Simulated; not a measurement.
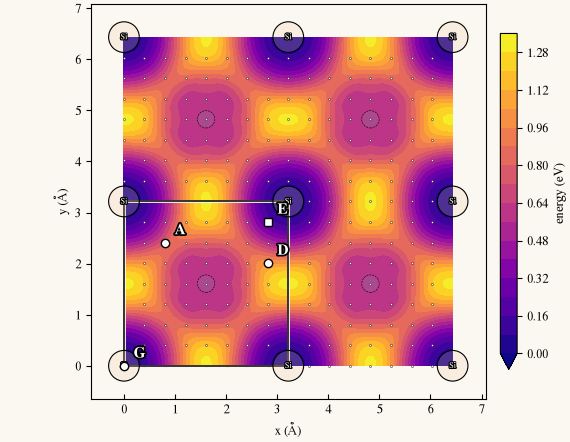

H on a Si₂Mo(001) slab cut from the I4/mmm phase, its upper half relaxed before the scan (6 atoms of substrate and one adsorbate in a 1 × 1 cell). 
- H is moved over the surface cell; relaxed at each place: the height of the adsorbate's atoms; substrate rigid; the origin of the map has the adsorbate above Si6.
- Places are given modulo a cell vector. The map is drawn in real space over the plane of the surface.
- Grid: 8 × 8 points; 15 points were computed and 49 follow by symmetry.
- Energies: eV, counted from the lowest grid point.
- With one adsorbate in each 1 × 1 cell, its nearest image is 3.2 Å away, so neighbouring adsorbates interact.
- Computed with an electronic-structure code, DFT PBE, scalar-relativistic, plane waves, PAW. Settings: cutoff 420 eV, k-mesh 8×8×1, gaussian smearing 0.1 eV, no spin polarisation.

Drawn: filled contours, dots at the grid points, labelled circles for the atoms of the top layer and small ones for the second layer, the outline of one cell of the 2 × 2 shown, lettered points. Between grid points the surface is interpolated.

Q: Is A the lowest point of the computed grid?

A: No. A lies 0.77 eV above the lowest grid point, which is at the top site over a surface Si atom, (0/8, 0/8) of the cell vectors.

Q: What kind of point is each of E, G: minimum, saddle, maximum or slope?

A: E: on a slope; G: minimum. (In these two coordinates alone; a stationary point may lie a little off the grid point.)

Q: Rank the lettered points by energy, lowest first.

A: G (0.00 eV), E (0.21 eV), A (0.77 eV), D (1.01 eV).

PAW datasets: the set soft_1.

Run time: the run behind this (7 atoms in its input) took 30 min (wall time) on one thread of Arm Neoverse N1. Launch command: `dft run input.yaml --threads 1 --pin off --max-ram 3072MiB --backend cpu --events-out ev --progress --plain --runs-dir out`. The host was shared, so the time is rough. The program was a development build.
